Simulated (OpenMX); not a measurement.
**A series of single points on Ti**

System: Ti (P6₃/mmc, 2 atoms in the cell).
Method: Kohn-Sham DFT of a periodic cell, PBE, OpenMX 2013 PBE set, no spin polarisation (OpenMX 3.8.5).

The 7 runs differ only in the geometry, by an even scaling of the cell at fixed fractional positions. The structure derives from an entry of the Crystallography Open Database.

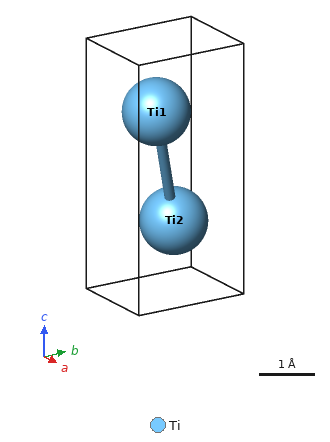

Figure 1. The structure of run 4 (ball-and-stick view of the cell of the calculation, seen slightly off an axis; atoms are numbered from 1 in the order of the input).

**Input of run 4**
```
System.CurrrentDirectory             ./
System.Name                          Ti
DATA.PATH                            ./DFT_DATA13
level.of.stdout                      1
level.of.fileout                     0
Species.Number                       1
<Definition.of.Atomic.Species
  Ti  Ti7.0-s3p2d1           Ti_PBE13
Definition.of.Atomic.Species>

Atoms.Number                         2
Atoms.SpeciesAndCoordinates.Unit     FRAC
<Atoms.SpeciesAndCoordinates
    1  Ti    0.6666666667    0.3333333333    0.7500000000   6.000  6.000
    2  Ti    0.3333333333    0.6666666667    0.2500000000   6.000  6.000
Atoms.SpeciesAndCoordinates>

Atoms.UnitVectors.Unit               Ang
<Atoms.UnitVectors
     2.9500000000    0.0000000000    0.0000000000
    -1.4750000000    2.5547749412    0.0000000000
     0.0000000000    0.0000000000    4.6800000000
Atoms.UnitVectors>

scf.XcType                           GGA-PBE
scf.SpinPolarization                 off
scf.ElectronicTemperature            580.226
scf.energycutoff                     350.0
scf.maxIter                          100
scf.EigenvalueSolver                 band
scf.Kgrid                            11 11 7
scf.Mixing.Type                      rmm-diisk
scf.Init.Mixing.Weight               0.05
scf.Min.Mixing.Weight                0.001
scf.Max.Mixing.Weight                0.3
scf.Mixing.History                   25
scf.Mixing.StartPulay                8
scf.criterion                        1.0e-8
scf.stress.tensor                    on
MD.Type                              nomd
```

Command:
```bash
openmx Ti.dat -nt 1 > Ti.std
```

Run 5 has the same physical settings and fractional positions; its lattice vectors (Å) are:
```
   2.969537    0.000000    0.000000
  -1.484768    2.571694    0.000000
   0.000000    0.000000    4.710994
```

**Results, with one run withheld**

```tsv
run	volume per atom (Å³)	free energy per atom, from the lowest run given (meV)
1	16.577	1.93
2	16.930	0.00
3	17.283	4.15
4	17.636	13.77
5	17.988	?
6	18.341	47.55
7	18.694	70.79
```

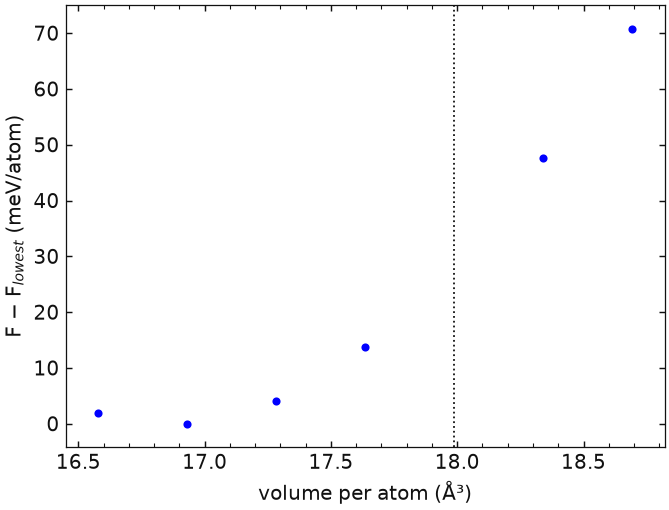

Figure 2. Free energy per atom of the runs given; the dotted line marks run 5.

Estimate the energy of run 5 from the others.

A cubic polynomial in V^(−2/3) (the Birch–Murnaghan form), fitted to the 6 runs given, misses them by at most 0.02 meV per atom. With x = V^(−2/3) − 0.14807 Å⁻², it reads F = 10.987 − 5545.5 x + 6.9463e+05 x² − 6.313e+05 x³ (meV per atom). At run 5 it gives 28.38 meV per atom, and the run itself gives 28.41. The fit has its minimum at 16.861 Å³ per atom, where V d²F/dV² gives 134 GPa. Cell shape and fractional positions are held, so this is the stiffness under even scaling; the relaxed bulk modulus wasn't computed.

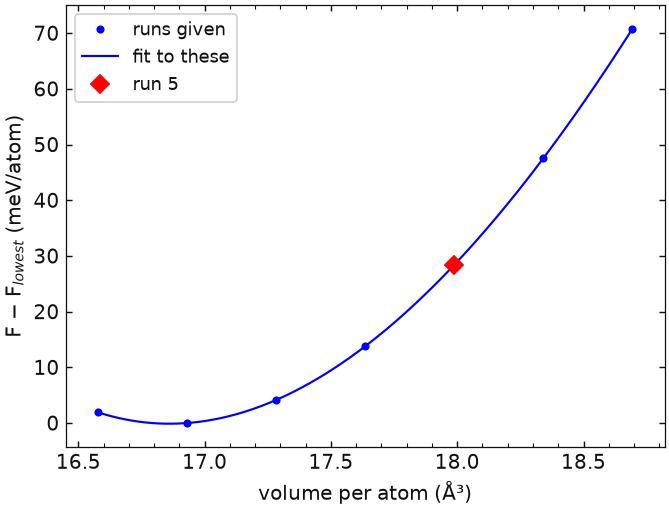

Figure 3. The fit and the withheld run.

**Some lines of the output (run 5)**
```
[...]
  Cell_Volume =    242.782397500027 (Bohr^3)
        Total energy (Hartree) at MD = 1
   kloop=0
   kloop=1
   kloop=423
```

Notes: With a small basis of atomic orbitals these values can differ much from converged plane-wave results.

Time and hardware: 7 timed runs behind this (PBE single point; inputs of 2 atoms) took 43 to 56 s of wall time each (median 53 s), on one thread of Arm Neoverse V1. The hosts were shared, so the times are rough.
